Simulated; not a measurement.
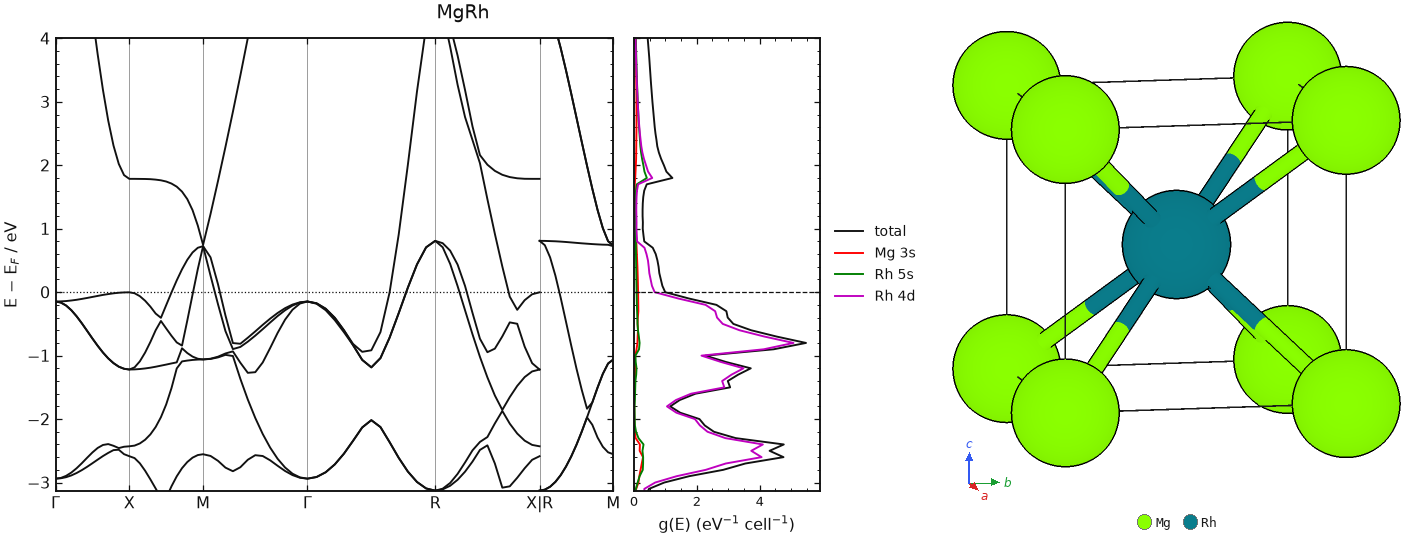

Write a caption that states what the plot shows.

Band structure and density of states of MgRh, space group Pm-3m (No. 221), 2 atoms in the cell, beside the structure. DFT PBEsol, scalar-relativistic, plane waves, PAW, no spin polarisation, 14×14×14 k mesh, Gaussian smearing of 0.1 eV. Energies are counted from the Fermi level. The partial curves are projected on Löwdin-orthogonalised atomic shells; they sum to less than the total at higher energies, where shells without a projector contribute.

A metal: 3 bands cross the Fermi level along this path. The density of states at the Fermi level isn't well fixed here: it changes fast, and within 0.3 eV it runs from 0.81 to 2.9 per eV and cell.

Cost: a run of the PBEsol single point behind this (2 atoms in its input) took 17 s of wall time on one thread of Arm Neoverse V1, with a peak memory of 0.35 GiB. The host was shared with other jobs. The program was a development build.
